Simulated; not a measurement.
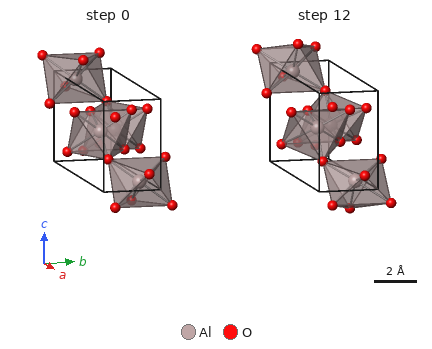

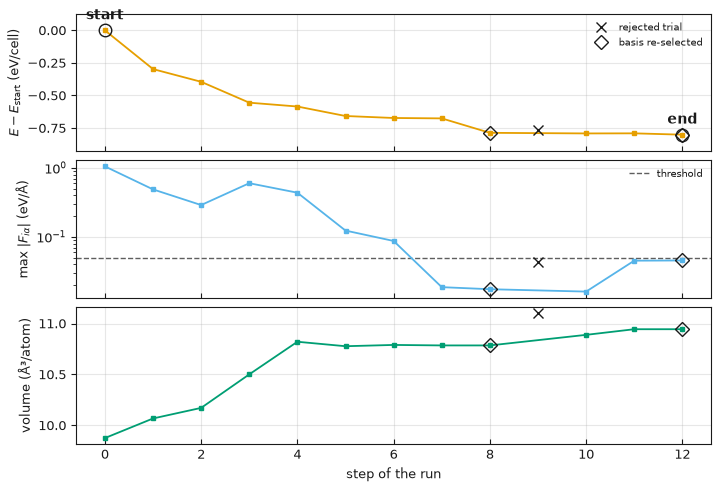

First and last geometry of a relaxation of solid AlO2 (set up in Pnma) (coarse preliminary run), with the history of the run. A polyhedral model of the cell of the calculation, seen slightly off an axis.

Method: DFT PBE, scalar-relativistic, plane waves, PAW. Settings: plane-wave cutoff 420 eV; k-point mesh 2 × 8 × 4; occupations gaussian; smearing width 0.1 eV; collinear spin; cell and atoms relaxed; force threshold 0.05 eV/Å; at most 80 steps.

Question: Did the run converge, and what did it change?

Answer: It converged. After 9 accepted moves (12 points after the start) the energy has fallen by 0.801 eV per cell of the calculation. The largest force component goes from 1 to 0.045 eV/Å. The pressure goes from −0.04 to 0.18 GPa. The line search rejected the trial step at point 9 of the run, counted from 0. The SCF was repeated twice at an unchanged geometry on a basis and grid sized afresh for the cell, which shifted the energy by 0.111 eV per cell of the calculation at most. The largest moves relative to the cell, 0.39 Å, are those of O atoms. Largest moves by element: O 0.39 Å, Al 0.16 Å. The volume changes by +10.8 %, with a 9.440 → 9.354 Å (−0.9 %), b 2.840 → 2.919 Å (+2.8 %), c 4.420 → 4.810 Å (+8.8 %). Near-neighbour distances that change, for instance: Al–O 1.980 → 2.134 Å, Al–O 2.019 → 1.896 Å, Al–O 1.863 → 1.810 Å, Al–O 1.839 → 1.824 Å. Among the angles between lasting bonds that change: O–Al–O 160.9° → 140.5°, O–Al–O 77.0° → 64.7°, Al–O–Al 103.0° → 115.3°. The space group stays Pnma (No. 62). The run took 7.1 min on 2 threads of Intel(R) Xeon(R) Processor @ 2.50GHz (Skylake/Cascade Lake) (shared host), peak memory 0.58 GiB.

| step | E − E(0), meV/atom | largest force component, eV/Å | pressure, GPa | volume, Å³/atom | note |
| --- | --- | --- | --- | --- | --- |
| 0 | 0.00 | 1.0499 | -0.04 | 9.875 |  |
| 1 | -24.78 | 0.4872 | -0.78 | 10.067 |  |
| 2 | -32.91 | 0.2888 | -0.36 | 10.171 |  |
| 3 | -46.26 | 0.5989 | -0.20 | 10.501 |  |
| 4 | -48.71 | 0.4362 | 0.05 | 10.821 |  |
| 5 | -54.78 | 0.1232 | 0.19 | 10.777 |  |
| 6 | -56.05 | 0.0871 | 0.21 | 10.790 |  |
| 7 | -56.31 | 0.0186 | 0.05 | 10.785 |  |
| 8 | -65.54 | 0.0174 | 1.33 | 10.785 | same geometry, new basis |
| 9 | -63.70 | 0.0428 | -2.17 | 11.104 | rejected |
| 10 | -65.92 | 0.0161 | 0.23 | 10.889 |  |
| 11 | -65.87 | 0.0451 | 0.14 | 10.944 |  |
| 12 | -66.73 | 0.0454 | 0.18 | 10.944 | same geometry, new basis |
